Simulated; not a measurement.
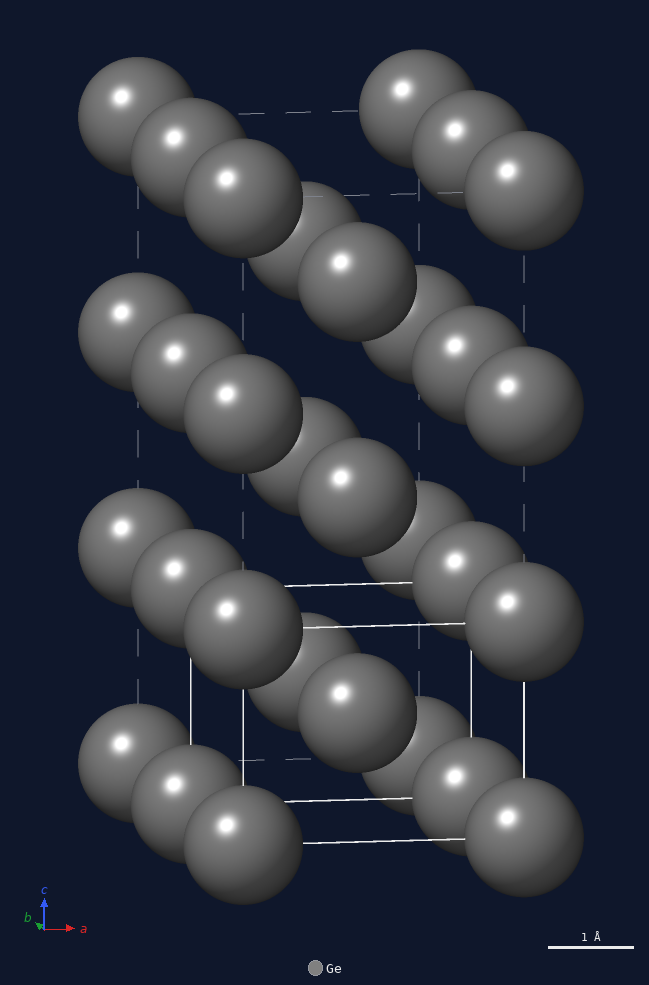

The crystal in a spheres-only representation, seen slightly off an axis. 1×2×3 cells are drawn; the solid outline is the conventional unit cell. Cell: a = 3.386 Å, b = 3.386 Å, c = 2.582 Å, α = 90.00°, β = 90.00°, γ = 90.00°.

The element is germanium. The structure has I4/mmm (No. 139) symmetry and a body-centred tetragonal lattice. The cell holds two atoms. Ge bonds to ten Ge at about 2.6 to 2.7 Å.

The cell started as a structure listed in the Materials Project, with elements exchanged, so it need not be a known form of the compound. The cell was then strained or its atoms displaced on purpose. It went into a calculation with the program.

At this level of theory the cell isn't at rest (compressed, at 28 GPa), so its distances can differ from those at equilibrium, the more so the softer the solid.

Timing: the PBEsol single point behind this took 8 s of wall time on one thread (processor not recorded). The command was `dft run input.yaml --threads 1 --pin off --max-ram 1331MiB --backend cpu --events-out ev --progress --plain --runs-dir out`. The program was a development build.
